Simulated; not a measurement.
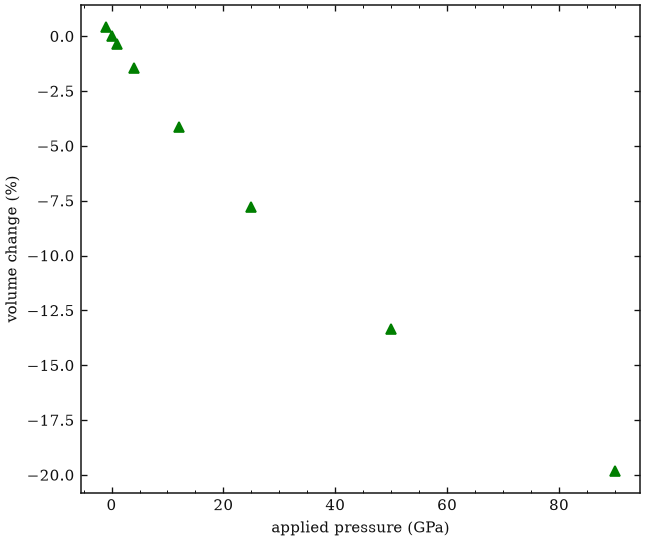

The figure shows the volume change against applied pressure for TaW, space group Cmmm (No. 65).

The given structure:
```
Ta W
1.0
     1.60370   -2.28110    0.00000
     1.60370    2.28110    0.00000
     0.00000    0.00000    4.50830
Ta W
1 1
Cartesian
  0.0000 0.0000 0.0000
  1.6037 0.0000 2.2542
```

How it was computed, with an electronic-structure code: volume, enthalpy and cell of a crystal along a series of hydrostatic pressures at zero temperature, keeping its symmetry; changes are against the given cell; the k mesh follows the cell and the gap; plane waves with PAW datasets, Γ-centred k mesh. Level: PBEsol, no spin polarisation.

- wave cutoff: 420 eV
- occupations: Gaussian
- k mesh at zero pressure: 16×16×10
- smearing width at zero pressure: 0.1 eV

Q: How does the volume change vary with applied pressure?

A: It falls from 0.41 % at applied pressure −1 GPa to −19.81 % at 90 GPa.

Q: Is there a gap?

A: No, the levels on the k mesh show a metal at every point.

Caveats: far from the equilibrium volume.

Timing: 8 timed runs behind this (inputs of 2 atoms) needed 49 to 87 s of wall time each (median 58 s), on 1 to 2 threads of AMD EPYC 7R43 (Zen 3), where recorded. Of these: PBEsol cell relaxation, 49 s on 2 threads. Some hosts were shared with other jobs. The program was a development build.
